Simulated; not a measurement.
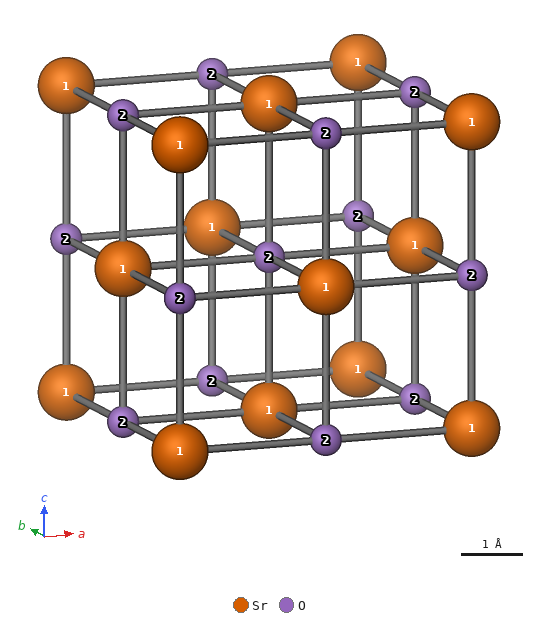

Figure 1. The structure as given in the input (ball-and-stick view of the cell 4 times as large as that of the calculation, set on its symmetry axes, seen slightly off an axis; atoms are numbered from 1 in the order of the input). An atom can appear more than once, as a periodic image. Near neighbours in the periodic cell (some may lie outside the picture): Sr has 6 O at 2.58 Å; O has 6 Sr at 2.58 Å.

## Phonon calculation of SrO

The run: phonon calculation of SrO (Fm-3m, 2 atoms in the cell). Method and program: DFT PBE, scalar-relativistic, plane waves, PAW, no spin polarisation.

The structure derives from an entry of the Crystallography Open Database. It belongs to a series of runs on one base structure; here: zone-centre phonons at 2 GPa. Figures and captions count atoms from 1; the log counts them from 0 in places.

## Input
```yaml
crystal:
  lattice:
    - [0.0, 2.5781271314, 2.5781271314]
    - [2.5781271314, 0.0, 2.5781271314]
    - [2.5781271314, 2.5781271314, 0.0]
  atoms:
    - { symbol: Sr, position: [0.0, 0.0, 0.0] }
    - { symbol: O, position: [0.5, 0.5, 0.5] }
basis:
  ecutwfc: 420
kpoints:
  mp_grid: { grid: [8, 8, 8] }
hamiltonian:
  xc: pbe
scf:
  occupations: { method: fixed }
output:
  eigenvalues: true
phonons:
  method: dfpt
  dielectric: true
  rigid_motions: translations
  eigenvectors: true
```

Command:
```bash
dft run input.yaml --threads 1 --pin off --max-ram 1228MiB --backend cpu --events-out ev --progress --plain --runs-dir out
```

## What the program printed
```
Engine: dft, aarch64-unknown-linux-gnu
Pseudopotentials: kind: paw
Pseudopotential: Sr, paw, valence charge 10, recommended cutoff 420 eV (normal), Sr.paw
Pseudopotential: O, paw, valence charge 6, recommended cutoff 420 eV (normal), O.paw
Functional definition: PBE
  parameter kappa = 0.804
  parameter beta = 0.06672455060314922
  exchange = pbe_x(kappa = kappa, mu = beta*pi^2/3)
  correlation = pbe_c(beta = beta)
Crystal: 2 atoms, lattice volume = 34.272 Å³
Basis set: ecut = 420 eV, 645 PW (Γ), exchange–correlation on 50×50×50 points (8 copies of the dense FFT grid, shifted against one another)
Bands: 12, of which v1, the nominal top of the filled ones, is band 8 counted from 1 (7 counted from 0)
Symmetry: 48 space group operations
k-points: 59 of 512 (irreducible under 8 space group operations, time reversal used)
Non-local potential: Sr, projectors of the file, l = 0: 3, l = 1: 2, l = 2: 2
Non-local potential: O, projectors of the file, l = 0: 2, l = 1: 2, l = 2: 1
PAW form: soft (Blöchl's): semilocal exchange-correlation on the pseudo side does not see the compensation charge
PAW one-centre angular grid: Sr, 110 points (default); XC on 64 Gauss nodes
PAW one-centre angular grid: O, 110 points (default); XC on 64 Gauss nodes
Initial density: superposition of atomic densities (neutral atoms: chi_scale 0, normalization atom), corrected by the library's trained network
Initial wavefunctions: pseudopotential atomic-orbital guess
Functional: x = pbe(κ = 0.804, μ = 0.2195149727645171), c = pbe(β = 0.06672455060314922)
SCF iter   1: F=—  HF=-4114.623523 eV  |F-HF|=—  |Δ(HF+E_count)|=         —  Δρ=3.74e-4  dr2=7.05e-6  ethr=1.77e-3  ⟨swp⟩=6.0  Hψ=4603  notcnv=0  defer=107
preconditioner: auto → none  [insulator: Δε(μ)=3.307 eV  Ē_g=16.159 eV  n_scr=8 (ndim 8)  ℏωp=23.7 eV  f_vac=0.000  ε∞_Penn≈3.2]
SCF iter   2: F=—  HF=-4114.623918 eV  |F-HF|=—  |Δ(HF+E_count)|=   3.95e-4  Δρ=4.77e-4  dr2=7.43e-5  ethr=4.41e-8  ⟨swp⟩=3.9  Hψ=2398  notcnv=0  defer=116
SCF iter   3: F=—  HF=-4114.623944 eV  |F-HF|=—  |Δ(HF+E_count)|=   2.58e-5  Δρ=2.93e-4  dr2=1.80e-5  ethr=4.41e-8  ⟨swp⟩=3.1  Hψ=1268  notcnv=0  defer=113
SCF iter   4: F=—  HF=-4114.623958 eV  |F-HF|=—  |Δ(HF+E_count)|=   1.42e-5  Δρ=1.59e-4  dr2=6.12e-6  ethr=4.41e-8  ⟨swp⟩=2.0  Hψ=893  notcnv=0  defer=99
SCF iter   5: F=—  HF=-4114.623962 eV  |F-HF|=—  |Δ(HF+E_count)|=   3.51e-6  Δρ=1.92e-5  dr2=1.03e-7  ethr=3.82e-8  ⟨swp⟩=2.0  Hψ=885  notcnv=0  defer=18
SCF iter   6: F=—  HF=-4114.623962 eV  |F-HF|=—  |Δ(HF+E_count)|=   4.21e-8  Δρ=3.81e-6  dr2=4.55e-9  ethr=6.42e-10  ⟨swp⟩=2.0  Hψ=893  notcnv=0  defer=2
SCF iter   7: F=—  HF=-4114.623962 eV  |F-HF|=—  |Δ(HF+E_count)|=  3.37e-10  Δρ=1.44e-6  dr2=6.81e-10  ethr=2.84e-11  ⟨swp⟩=2.3  Hψ=1033  notcnv=0  defer=2
SCF iter   8: F=—  HF=-4114.623962 eV  |F-HF|=—  |Δ(HF+E_count)|=  1.17e-10  Δρ=6.05e-7  dr2=1.21e-10  ethr=4.26e-12  ⟨swp⟩=1.5  Hψ=765  notcnv=0  defer=2
SCF iter   9: F=-4114.623962 eV  HF=-4114.623962 eV  |F-HF|=3.09e-11  |Δ(HF+E_count)|=  1.82e-11  Δρ=3.48e-7  dr2=3.88e-11  ethr=1.00e-12  ⟨swp⟩=8.5  Hψ=4288  notcnv=0
SCF 1 converged in 9 iterations: F = -4114.623962 eV  dr2 = 3.88e-11
  greatest PAW one-centre occupation: 0.987 electrons in one spin orbital (limit 2), on the Sr atom at site 0 (counted from 0), in its partial waves of l = 0
DFPT response loops at Γ: preconditioner auto → none (the input reference at scf.mixing.eps_inf says where Resta's filter doesn't serve); β = 0.50; Broyden in place of MSR1
── the response to a field inside a basis, on 8×8×8 k-points: an SCF that follows is theirs, and a resumed run solves both again ──
Bands: 9, of which v1, the nominal top of the filled ones, is band 8 counted from 1 (7 counted from 0)
k-points: 60 of 512 (irreducible under 12 space group operations)
Initial density: handed on by an earlier stage of this run
Initial wavefunctions: pseudopotential atomic-orbital guess (no wavefunctions were taken with the density)
Eigensolver: Dense (60 Hₖ)
SCF iter   1: F=—  HF=-4114.625996 eV  |F-HF|=—  |Δ(HF+E_count)|=         —  Δρ=4.76e-4  dr2=1.23e-5  ethr=1.00e-1
preconditioner: auto → none  [insulator: Δε(μ)=3.495 eV  Ē_g=13.982 eV  n_scr=8 (ndim 8)  ℏωp=23.7 eV  f_vac=0.000  ε∞_Penn≈3.9]
SCF iter   2: F=—  HF=-4114.626004 eV  |F-HF|=—  |Δ(HF+E_count)|=   7.80e-6  Δρ=2.33e-4  dr2=8.29e-6  ethr=7.69e-8
SCF iter   3: F=—  HF=-4114.626006 eV  |F-HF|=—  |Δ(HF+E_count)|=   2.58e-6  Δρ=1.69e-4  dr2=5.11e-6  ethr=5.18e-8
SCF iter   4: F=-4114.626006 eV  HF=-4114.626006 eV  |F-HF|=1.66e-8  |Δ(HF+E_count)|=   3.26e-7  Δρ=1.46e-5  dr2=2.37e-8  ethr=3.20e-8
SCF 1 converged in 4 iterations: F = -4114.626006 eV  dr2 = 2.37e-8
DFPT response loops at Γ: mixed as the last ones told, above
SCF converged after 9 iterations
Free energy (F): -4114.623962 eV
Harris-Foulkes:  -4114.623962 eV  (|F-HF|=3.09e-11)
Internal energy: -4114.623962 eV  (E = F + TS)
E sigma→0 (E₀):  -4114.623962 eV
Fermi energy:    7.846771 eV
--- Per-component energies (eV) ---
  E_band       = -59.519922
  E_kinetic    = 422.963677
  E_local      = -867.953959  (includes V_loc(G=0)·N_el)
  E_nonlocal   = 250.154397
  E_hartree    = 235.187803
  E_xc         = -249.379522
  E_vxc        = -259.172995  (∫ρ·V_xc dr)
  E_paw        = -2852.335642  (= ΣΔE_a)
  E_vpaw       = -75.888936  (= ΣTr[D̂ρ^β])
  E_aug_tail   = 0.002404  (compensation charges beyond the density's cutoff)
  E_ewald      = -1053.263119
  E_smearing   = -0.000000  (= −TS)
  E_closure    = -0.000000  (closes the sum)
  Σ components = -4114.623962   (vs F -4114.623962, Δ=0.00e0)
--- Band table (eV; the first three rows and the last of 59) ---
  k-point 0: bands = ["-24.4896", "-7.2057", "-6.1371", "-6.1371", "-6.1371", "7.8468", "7.8468", "7.8468", "11.7946", "14.0881", "14.0881", "14.0881"]
  k-point 1: bands = ["-24.4703", "-7.5633", "-6.1490", "-6.1490", "-5.8279", "7.4017", "7.6577", "7.6577", "12.4877", "13.9279", "14.3874", "14.3874"]
  k-point 2: bands = ["-24.4234", "-8.1238", "-6.1776", "-6.1776", "-5.3846", "6.5931", "7.2486", "7.2486", "13.8278", "14.0352", "15.2019", "15.2019"]
  k-point 58: bands = ["-24.3156", "-7.8626", "-6.7938", "-6.7938", "-5.5719", "6.7513", "7.4238", "7.4238", "13.8687", "13.8687", "16.4499", "18.9448"]
--- Phonons (Γ-DFPT): 2 representative perturbations + reference, on 59 of 512 k-points (Σ response iterations 6) ---
  k mesh reduced under 8 symmetry operations, with k and −k counted as one. Each operation leaves every solved perturbation unchanged. A smaller set is not considered because the run solves the response to a homogeneous field
  ASR residual: 3.847e-4 → 0.000e0 eV/Å²; symmetrization residual: 1.872e-8 eV/Å²
  ASR residual per site (eV/Å²): 8.92e-5 3.85e-4
  Γ frequencies (cm⁻¹): 0.00 0.00 0.00 202.64 202.64 202.64
  ε∞ (high-frequency dielectric tensor):
        3.794684     0.000000     0.000000
        0.000000     3.794684     0.000000
        0.000000     0.000000     3.794684
  ε⁰ (static dielectric tensor: ions relaxed, cell fixed):
       19.279375    -0.000000     0.000000
       -0.000000    19.279375    -0.000000
        0.000000    -0.000000    19.279375
  ε⁰ − ε∞ (ionic part):
       15.484691    -0.000000     0.000000
       -0.000000    15.484691    -0.000000
        0.000000    -0.000000    15.484691
  softest optical mode at Γ: 202.64 cm⁻¹; the repairs (sum rule, projections) moved no ω² at Γ by more than (2.56 cm⁻¹)²
  Born effective charges Z* (e; rows j = field, columns β = displacement):
    site 0:
         2.44778   -0.00000   -0.00000
        -0.00000    2.44778   -0.00000
         0.00000    0.00000    2.44778
    site 1:
        -2.44778    0.00000    0.00000
         0.00000   -2.44778    0.00000
        -0.00000   -0.00000   -2.44778
  Z* charge neutrality: 1.599e-3 e pre-enforcement
  solved inside a basis spanned on kpoints, on 8×8×8 k-points, its susceptibility summed on 12×12×12: ε∞ is read to err by 9.4e-3, Z* by 1.2e-2 e (field_mesh: kpoints solves on kpoints); Z* is corrected for what the basis lacks
  optical modes at Γ without the LO–TO term, one row a degenerate level:
      ω (cm⁻¹)  modes    IR ((D/Å)²/amu)
        202.64      3            30.6528
  optical modes at Γ + LO–TO along q̂ = [1.0000, 0.0000, 0.0000]:
      ω (cm⁻¹)  modes    IR ((D/Å)²/amu)
        202.64      2            20.4352
        456.76      1            10.2176
  optical modes at Γ + LO–TO along q̂ = [0.0000, 1.0000, 0.0000]:
      ω (cm⁻¹)  modes    IR ((D/Å)²/amu)
        202.64      2            20.4352
        456.76      1            10.2176
  optical modes at Γ + LO–TO along q̂ = [0.0000, 0.0000, 1.0000]:
      ω (cm⁻¹)  modes    IR ((D/Å)²/amu)
        202.64      2            20.4352
        456.76      1            10.2176
```

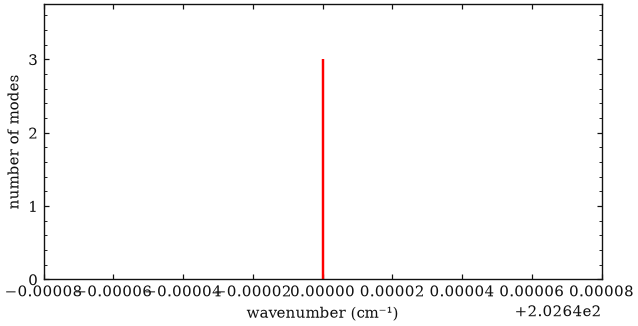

Figure 2. Optical phonons at the zone centre (no LO–TO term); neighbouring modes closer than 3 cm⁻¹ are counted in one stick. 3 modes from 203 to 203 cm⁻¹, none imaginary.

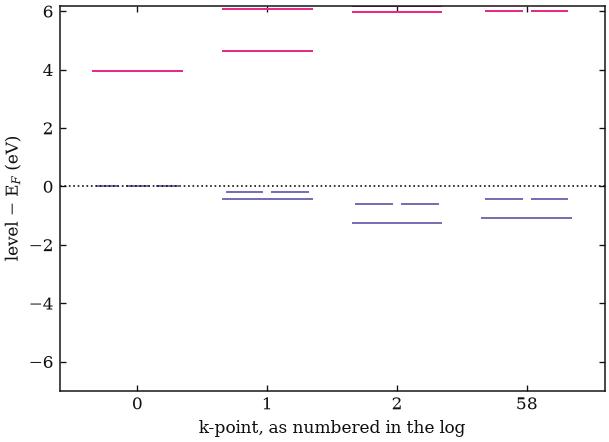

Figure 3. Kohn–Sham levels near the Fermi level (dotted) at the few k-points that the log prints; levels within 0.02 eV of each other stand side by side. Among these points the highest filled and lowest empty levels are 3.95 eV apart; the gap on the full mesh, 3.32 eV, has an edge at a point that isn't printed.

## Key numbers

- outcome: converged
- space group (tolerance 0.01 Å): Fm-3m (225)
- electrons treated: 16
- free energy: −4114.6240 eV
- Fermi energy: 7.847 eV
- gap on the k-point mesh: 3.32 eV
- ε∞ (xx, yy, zz): 3.79, 3.79, 3.79
- Born charges (mean of the diagonal): Sr1 (2.45 e); O2 (−2.45 e)
- hardware: 1 thread of Arm Neoverse N1, 54 GiB of memory available, shared host
- wall time: 48 s
- peak memory: 0.39 GiB
